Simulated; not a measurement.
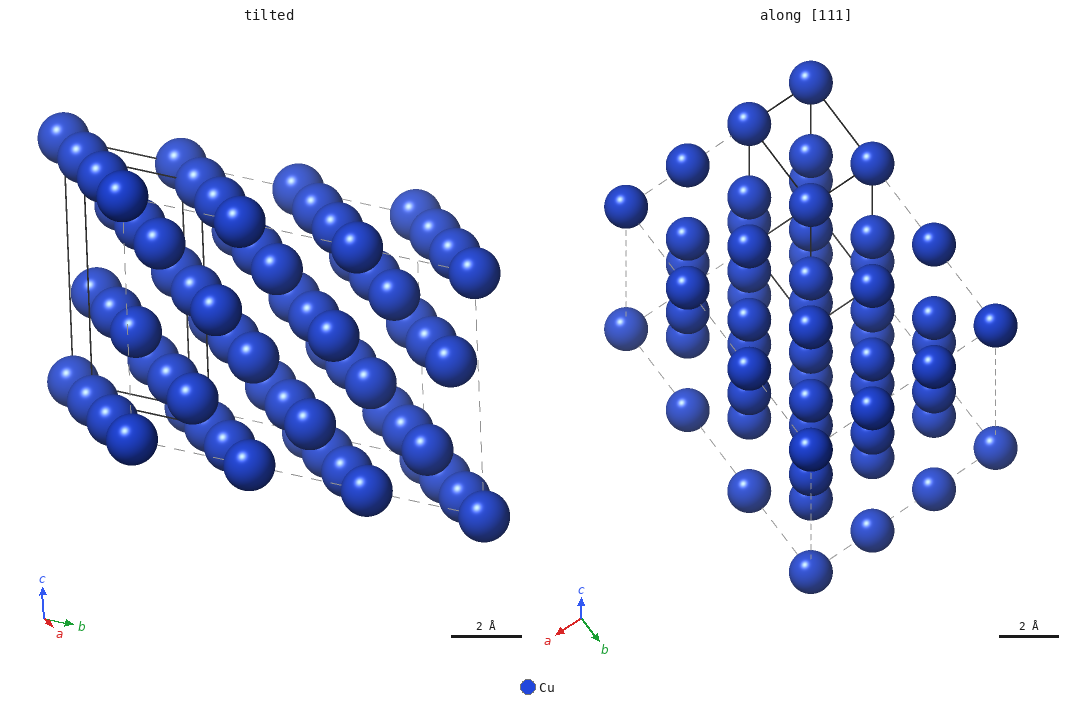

We look at a spheres-only model of the crystal slightly off an axis and along [111]. The picture spans 3×3×1 cells, one unit cell being drawn with solid lines. Cell: a = 2.563 Å, b = 3.574 Å, c = 6.978 Å, α = 104.73°, β = 100.43°, γ = 90.54°.

Characterise what is shown.

- The element is copper.
- Strictly the space group is C2/m (No. 12, within 0.01 Å). It is a distorted form of a face-centred cubic structure, space group Fm-3m (No. 225) within 0.25 Å: face-centred cubic (Cu type).
- The cell holds five atoms.
- Each Cu atom is coordinated by twelve Cu in a cuboctahedral arrangement at about 2.6 to 2.7 Å.

The model was built from a structure as deposited in the Crystallography Open Database. The cell was then strained or its atoms displaced on purpose. A calculation with the program used it as input.

A run of the PBE single point behind this (5 atoms in its input) took 8 s (wall time) on 8 threads of Arm Neoverse V1, with a peak memory of 1.1 GiB. The host was shared, and the program was a development build.
